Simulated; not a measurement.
Run report: Cu$_{2}$Sb, density-of-states calculation (part 1 of 2)

- system: Cu$_{2}$Sb (P4/nmm, 6 atoms in the cell)
- method: DFT HSE06, scalar-relativistic, plane waves, PAW, no spin polarisation (unnamed code)

The structure derives from an entry of the Crystallography Open Database. Figures and captions count atoms from 1; the log counts them from 0 in places.

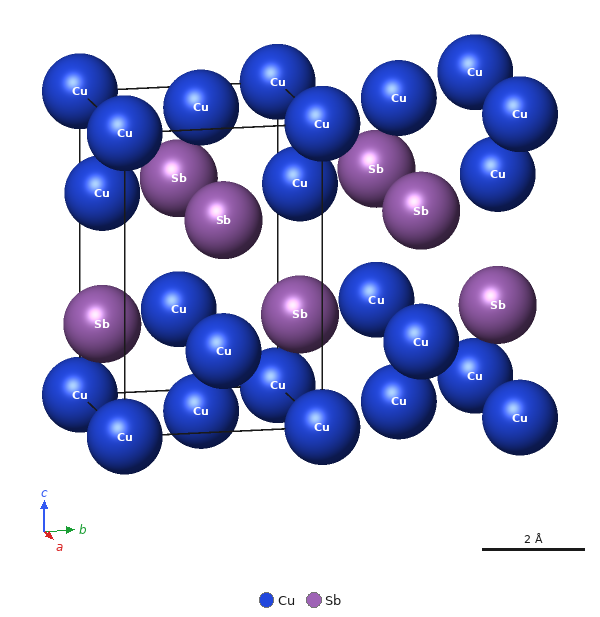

Figure 1. The input geometry (spheres-only view of the cell of the calculation, repeated 1 × 2 × 1, seen slightly off an axis). An atom can appear more than once, as a periodic image.

**The input**
```yaml
crystal:
  lattice:
    - [3.9868911914, 0.0, 0.0]
    - [0.0, 3.9868911914, 0.0]
    - [0.0, 0.0, 6.1066221853]
  atoms:
    - { symbol: Cu, position: [0.0, 0.0, 0.0] }
    - { symbol: Cu, position: [0.5, 0.5, 0.0] }
    - { symbol: Cu, position: [0.0, 0.5, 0.2660896547] }
    - { symbol: Cu, position: [0.5, 0.0, 0.7339103453] }
    - { symbol: Sb, position: [0.0, 0.5, 0.6976527621] }
    - { symbol: Sb, position: [0.5, 0.0, 0.3023472379] }
basis:
  ecutwfc: 420
  ecutrho_ratio: 4
kpoints:
  mp_grid: { grid: [4, 4, 4] }
hamiltonian:
  xc: hse06
scf:
  occupations: { method: gaussian, width: 0.05 }
  n_extra_bands: 20
output:
  forces: true
  stress: true
  eigenvalues: true
  populations: true
  dos: { projected: true, de: 0.02 }
```

Hardware: 4 threads of Arm Neoverse V2, 24 GiB of memory available, shared host.

Command:
```bash
dft run input.yaml --threads 4 --pin off --max-ram 8192MiB --backend cpu --events-out ev --progress --plain --runs-dir out
```

**Log**
```
Warning: output.stress: scf.convergence.dr2_threshold = 1e-7 eV (the SCF's general default) is looser than the 6e-10 eV advised for a printed stress (1e-10 eV for each atom of the cell: 6). What an SCF threshold leaves in a stress goes as its square root, and in the free energy as the threshold itself, and one threshold admits the most on a small cell: of the crystals measured, under no hybrid functional and no lock of the moments, on runs that ended without the residual-converged pass, on stresses that held no estimate of that error, the worst erred by over 100 MPa in a component at 1e-7 eV an atom and by under 5 at 1e-10. Set scf.convergence.dr2_threshold to 6e-10 eV or tighter. The threshold is an SCF's pass mark: one that does not reach it within its budget of iterations ends unconverged, or closes short of it on a stop that the run arms, and scf.convergence.dr2_threshold's page says what that costs each kind of run
Warning: output.stress: scf.exx.energy_threshold = 1e-6 eV is looser than the 6e-8 eV advised for a stress under a hybrid functional (1e-8 eV for each atom of the cell: 6). Every SCF of the exchange loop can meet its threshold on dr2 while the loop round them stops early: no threshold on dr2 bounds what that leaves in the stress. Set scf.exx.energy_threshold to 6e-8 eV or tighter. The threshold is the loop's pass mark: a loop that does not reach it within its budget of cycles ends unconverged, and scf.exx.energy_threshold's page has the law
scf.n_extra_bands = 20 over 53 filled bands (N_el = 106.0): the run solves 73 bands
Engine: dft, aarch64-unknown-linux-gnu
Pseudopotentials: kind: paw
Pseudopotential: Cu, paw, valence charge 19, recommended cutoff 420 eV (normal), Cu.paw
Pseudopotential: Sb, paw, valence charge 15, recommended cutoff 420 eV (normal), Sb.paw
Functional definition: HSE06
  parameter a = 0.25
  parameter omega = 0.11/bohr
  exchange = pbe_x - a*pbe_x_sr(omega) + a*exact_x_sr(omega)
  correlation = pbe_c
Crystal: 6 atoms, lattice volume = 97.067 Å³
Basis set: ecut = 420 eV, 1901 PW (Γ), exchange–correlation on 54×54×90 points (8 copies of the dense FFT grid, shifted against one another)
Bands: 73, of which v1, the nominal top of the filled ones, is band 53 counted from 1 (52 counted from 0)
Symmetry: 16 space group operations
Space group: P4/nmm (ITA 129), of the structure as read, at distance tolerance 4.6e-5 Å
k-points: 18 of 64
Non-local potential: Cu, projectors of the file, l = 0: 3, l = 1: 2, l = 2: 3, l = 3: 1
Non-local potential: Sb, projectors of the file, l = 0: 2, l = 1: 2, l = 2: 2, l = 3: 2
PAW form: soft (Blöchl's): semilocal exchange-correlation on the pseudo side does not see the compensation charge
PAW frozen core: Cu, regenerated for the run's functional, and the local potential with it (the file was generated under x = pbe(κ = 0.804, μ = 0.2195149727645171), c = pbe(β = 0.06672455060314922))
PAW frozen core: Sb, regenerated for the run's functional, and the local potential with it (the file was generated under x = pbe(κ = 0.804, μ = 0.2195149727645171), c = pbe(β = 0.06672455060314922))
PAW one-centre angular grid: Cu, 590 points (default); XC on 64 Gauss nodes
PAW one-centre angular grid: Sb, 590 points (default); XC on 64 Gauss nodes
Initial density: superposition of atomic densities (neutral atoms: chi_scale 0, normalization atom), corrected by the library's trained network
Initial wavefunctions: pseudopotential atomic-orbital guess
Functional: x = pbe(κ = 0.804, μ = 0.2195149727645171), c = pbe(β = 0.06672455060314922), warm-up for x = pbe(κ = 0.804, μ = 0.2195149727645171) + 0.25 (exact − pbe) at short range (hse, ω = 0.20786987370883472 Å⁻¹), c = pbe(β = 0.06672455060314922); HSE06 as pw.x's `hse` composes it (authors' and Libxc's form: `xc: wpbeh`)
SCF iter   1: F=—  HF=-39469.674575 eV  |F-HF|=—  |Δ(HF+E_count)|=         —  Δρ=3.08e-3  dr2=8.88e-3  ethr=1.77e-3  ⟨swp⟩=12.8  Hψ=6207  notcnv=0
preconditioner: auto → none  [insulator: Δε(μ)=0.070 eV  Ē_g=18.984 eV  σ=0.050 eV  W_gap=0.68  n_scr=36 (ndim 8)  ℏωp=32.4 eV  f_vac=0.007  D(μ)=1.72/eV (n_scr^D=6)]
iter 2 solved again at ethr=5.04e-7 eV; its pass at ethr=8.37e-6 eV (dr2=5.34e-4 eV) is discarded
SCF iter   2: F=—  HF=-39469.673915 eV  |F-HF|=—  |Δ(HF+E_count)|=   6.60e-4  Δρ=8.82e-4  dr2=5.23e-4  ethr=5.04e-7  ⟨swp⟩=3.0  Hψ=5437  notcnv=0  defer=1
SCF iter   3: F=—  HF=-39469.673991 eV  |F-HF|=—  |Δ(HF+E_count)|=   7.60e-5  Δρ=3.55e-4  dr2=1.91e-4  ethr=4.94e-7  ⟨swp⟩=3.1  Hψ=2640  notcnv=0  defer=1
SCF iter   4: F=—  HF=-39469.673990 eV  |F-HF|=—  |Δ(HF+E_count)|=   5.36e-7  Δρ=2.60e-4  dr2=5.96e-5  ethr=1.80e-7  ⟨swp⟩=3.0  Hψ=2780  notcnv=0
SCF iter   5: F=—  HF=-39469.673981 eV  |F-HF|=—  |Δ(HF+E_count)|=   8.89e-6  Δρ=3.95e-5  dr2=5.93e-7  ethr=5.62e-8  ⟨swp⟩=3.0  Hψ=2484  notcnv=0
SCF iter   6: F=—  HF=-39469.673982 eV  |F-HF|=—  |Δ(HF+E_count)|=   1.01e-6  Δρ=1.38e-5  dr2=1.08e-7  ethr=5.59e-10  ⟨swp⟩=4.0  Hψ=3531  notcnv=0
SCF iter   7: F=—  HF=-39469.673982 eV  |F-HF|=—  |Δ(HF+E_count)|=   1.89e-8  Δρ=3.73e-6  dr2=6.78e-9  ethr=1.02e-10  ⟨swp⟩=3.0  Hψ=2516  notcnv=0
SCF iter   8: F=—  HF=-39469.673982 eV  |F-HF|=—  |Δ(HF+E_count)|=   1.74e-9  Δρ=1.30e-6  dr2=1.21e-9  ethr=6.39e-12  ⟨swp⟩=3.9  Hψ=2978  notcnv=0
SCF iter   9: F=-39469.673982 eV  HF=-39469.673982 eV  |F-HF|=0.00e0  |Δ(HF+E_count)|=  5.68e-10  Δρ=2.34e-7  dr2=2.84e-11  ethr=3.05e-12 (applied; sched 1.14e-12)  ⟨swp⟩=3.0  Hψ=2456  notcnv=0
SCF 1 converged in 9 iterations: F = -39469.673982 eV  dr2 = 2.84e-11
  greatest PAW one-centre occupation: 1.000 electrons in one spin orbital (limit 2), on the Cu atom at site 3 (counted from 0), in its partial waves of l = 0
Initial density: handed on by an earlier stage of this run
Initial wavefunctions: those handed on with the density
Functional: x = pbe(κ = 0.804, μ = 0.2195149727645171) + 0.25 (exact − pbe) at short range (hse, ω = 0.20786987370883472 Å⁻¹), c = pbe(β = 0.06672455060314922); HSE06 as pw.x's `hse` composes it (authors' and Libxc's form: `xc: wpbeh`)
Exchange kernel: α = 0.2500, screened, ω = 0.2079 Å⁻¹, Wigner–Seitz truncation, v(0) = 1038.5665 eV·Å³, q-mesh 4×4×4, nearest image of the exchange supercell L = 15.95 Å, pair-density grid 20×20×27, without the augmentation charges, whose exchange is taken in its separable form by FFT convolution over the k-point mesh (sized by the pseudopotential files, 27×27×45 at the most), smooth part of the exact exchange by density-matrix convolution
Frozen-core exchange: fock
iter 1 solved again at ethr=1.72e-3 eV; its pass at ethr=1.00e-1 eV (dr2=1.82e0 eV) is discarded
SCF iter   1: F=—  HF=-39474.967307 eV  |F-HF|=—  |Δ(HF+E_count)|=         —  Δρ=5.47e-2  dr2=2.09e0  ethr=1.72e-3  ⟨swp⟩=2.2  Hψ=5262  notcnv=0
preconditioner: auto → none  [insulator: Δε(μ)=0.062 eV  Ē_g=21.672 eV  σ=0.050 eV  W_gap=0.62  n_scr=36 (ndim 8)  ℏωp=32.4 eV  f_vac=0.006  D(μ)=2.01/eV (n_scr^D=14)]
SCF iter   2: F=—  HF=-39475.236697 eV  |F-HF|=—  |Δ(HF+E_count)|=   2.69e-1  Δρ=5.96e-2  dr2=2.74e0  ethr=1.72e-3  ⟨swp⟩=4.1  Hψ=3796  notcnv=0
SCF iter   3: F=—  HF=-39474.566324 eV  |F-HF|=—  |Δ(HF+E_count)|=   6.70e-1  Δρ=2.80e-3  dr2=1.27e-2  ethr=1.72e-3  ⟨swp⟩=3.1  Hψ=3326  notcnv=0
SCF iter   4: F=—  HF=-39474.570805 eV  |F-HF|=—  |Δ(HF+E_count)|=   4.48e-3  Δρ=8.84e-3  dr2=7.25e-2  ethr=5.50e-6  ⟨swp⟩=4.0  Hψ=3874  notcnv=0
SCF iter   5: F=—  HF=-39474.559465 eV  |F-HF|=—  |Δ(HF+E_count)|=   1.13e-2  Δρ=2.72e-3  dr2=1.38e-2  ethr=5.50e-6  ⟨swp⟩=4.0  Hψ=3660  notcnv=0
SCF iter   6: F=—  HF=-39474.604003 eV  |F-HF|=—  |Δ(HF+E_count)|=   4.45e-2  Δρ=3.07e-3  dr2=5.68e-3  ethr=5.50e-6  ⟨swp⟩=3.8  Hψ=3042  notcnv=0
SCF iter   7: F=—  HF=-39474.602969 eV  |F-HF|=—  |Δ(HF+E_count)|=   1.03e-3  Δρ=4.01e-4  dr2=3.91e-4  ethr=4.81e-6  ⟨swp⟩=3.0  Hψ=2593  notcnv=0
SCF iter   8: F=—  HF=-39474.604153 eV  |F-HF|=—  |Δ(HF+E_count)|=   1.18e-3  Δρ=1.05e-3  dr2=6.39e-4  ethr=1.78e-7  ⟨swp⟩=4.1  Hψ=3193  notcnv=0
SCF iter   9: F=—  HF=-39474.604036 eV  |F-HF|=—  |Δ(HF+E_count)|=   1.17e-4  Δρ=4.02e-4  dr2=1.18e-4  ethr=1.78e-7  ⟨swp⟩=3.1  Hψ=2712  notcnv=0
SCF iter  10: F=-39474.604016 eV  HF=-39474.604017 eV  |F-HF|=9.65e-7  |Δ(HF+E_count)|=   1.92e-5  Δρ=5.37e-5  dr2=9.27e-6  ethr=9.42e-8  ⟨swp⟩=2.8  Hψ=2338  notcnv=0
SCF 2 stopped early in 10 iterations: F = -39474.604016 eV  dr2 = 9.27e-6
  Residual-converged pass: ⟨swp⟩=4.0  Hψ=3765  notcnv=0  max |occ|·‖R‖ = 6.3e-6 eV (tolerance 6.7e-6 eV)  dr2=8.35e-6  dr2_onsite=2.20e-7  max |Δocc| = 6.0e-8
hybrid outer 1: dexx = +5.097e-2 eV, tail = 3.85e-4 eV
Exchange kernel: α = 0.2500, screened, ω = 0.2079 Å⁻¹, Wigner–Seitz truncation, v(0) = 1038.5665 eV·Å³, q-mesh 4×4×4, nearest image of the exchange supercell L = 15.95 Å, pair-density grid 20×20×27, without the augmentation charges, whose exchange is taken in its separable form by FFT convolution over the k-point mesh (sized by the pseudopotential files, 27×27×45 at the most), smooth part of the exact exchange by density-matrix convolution
Frozen-core exchange: fock
SCF iter   1: F=—  HF=-39474.604387 eV  |F-HF|=—  |Δ(HF+E_count)|=         —  Δρ=5.67e-5  dr2=3.29e-6  ethr=1.81e-6  ⟨swp⟩=4.9  Hψ=3031  notcnv=0
preconditioner: auto → none  [insulator: Δε(μ)=0.133 eV  Ē_g=21.387 eV  σ=0.050 eV  W_gap=0.74  n_scr=36 (ndim 8)  ℏωp=32.4 eV  f_vac=0.006  D(μ)=2.25/eV (n_scr^D=14)]
SCF iter   2: F=—  HF=-39474.604394 eV  |F-HF|=—  |Δ(HF+E_count)|=   7.17e-6  Δρ=3.42e-5  dr2=8.67e-7  ethr=2.14e-9  ⟨swp⟩=4.3  Hψ=4180  notcnv=0
SCF iter   3: F=—  HF=-39474.604395 eV  |F-HF|=—  |Δ(HF+E_count)|=   3.34e-7  Δρ=1.93e-5  dr2=1.95e-7  ethr=6.52e-10  ⟨swp⟩=3.7  Hψ=2365  notcnv=0  defer=16
SCF iter   4: F=—  HF=-39474.604395 eV  |F-HF|=—  |Δ(HF+E_count)|=   4.18e-8  Δρ=3.25e-6  dr2=8.58e-9  ethr=1.54e-10  ⟨swp⟩=4.9  Hψ=3195  notcnv=0  defer=5
SCF iter   5: F=—  HF=-39474.604395 eV  |F-HF|=—  |Δ(HF+E_count)|=   2.92e-9  Δρ=1.58e-6  dr2=1.59e-9  ethr=6.53e-12  ⟨swp⟩=4.9  Hψ=3407  notcnv=0  defer=3
SCF iter   6: F=-39474.604395 eV  HF=-39474.604395 eV  |F-HF|=1.03e-9  |Δ(HF+E_count)|=  3.57e-10  Δρ=1.14e-6  dr2=8.14e-10  ethr=3.12e-12 (applied; sched 1.37e-12)  ⟨swp⟩=3.1  Hψ=2319  notcnv=0  defer=20
SCF 3 converged in 6 iterations: F = -39474.604395 eV  dr2 = 8.14e-10
  Residual-converged pass: ⟨swp⟩=3.1  Hψ=3126  notcnv=0  max |occ|·‖R‖ = 2.6e-7 eV (tolerance 2.7e-7 eV)  dr2=8.34e-10  dr2_onsite=3.34e-10  max |Δocc| = 6.7e-13
hybrid outer 2: dexx = +7.182e-6 eV, tail = 1.91e-7 eV, Δε = 6.64e-3 eV (about 2.57e-4 eV left of the loop's levels), ΔF = 6.39e-3 eV/Å (tail 1.46e-3)
Exchange kernel: α = 0.2500, screened, ω = 0.2079 Å⁻¹, Wigner–Seitz truncation, v(0) = 1038.5665 eV·Å³, q-mesh 4×4×4, nearest image of the exchange supercell L = 15.95 Å, pair-density grid 20×20×27, without the augmentation charges, whose exchange is taken in its separable form by FFT convolution over the k-point mesh (sized by the pseudopotential files, 27×27×45 at the most), smooth part of the exact exchange by density-matrix convolution
Frozen-core exchange: fock
SCF iter   1: F=—  HF=-39474.604396 eV  |F-HF|=—  |Δ(HF+E_count)|=         —  Δρ=6.07e-6  dr2=2.47e-8  ethr=8.99e-10  ⟨swp⟩=6.9  Hψ=3040  notcnv=0
preconditioner: auto → none  [insulator: Δε(μ)=0.132 eV  Ē_g=21.387 eV  σ=0.050 eV  W_gap=0.73  n_scr=36 (ndim 8)  ℏωp=32.4 eV  f_vac=0.006  D(μ)=2.25/eV (n_scr^D=14)]
SCF iter   2: F=—  HF=-39474.604396 eV  |F-HF|=—  |Δ(HF+E_count)|=   2.68e-9  Δρ=5.71e-6  dr2=2.43e-8  ethr=2.27e-11  ⟨swp⟩=4.4  Hψ=3153  notcnv=0  defer=1
SCF iter   3: F=-39474.604396 eV  HF=-39474.604396 eV  |F-HF|=1.02e-9  |Δ(HF+E_count)|=   5.45e-9  Δρ=9.90e-7  dr2=1.13e-9  ethr=2.23e-11  ⟨swp⟩=3.4  Hψ=2598  notcnv=0  defer=3
SCF 4 converged in 3 iterations: F = -39474.604396 eV  dr2 = 1.13e-9
  Residual-converged pass: ⟨swp⟩=4.0  Hψ=3298  notcnv=0  max |occ|·‖R‖ = 2.5e-7 eV (tolerance 2.7e-7 eV)  dr2=1.20e-9  dr2_onsite=4.26e-10  max |Δocc| = 7.8e-12
```

The HSE06 single point behind this (6 atoms in its input) took 51 s of wall time on 4 threads of Arm Neoverse V2. The machine was shared with other jobs. The unnamed code was a development build.
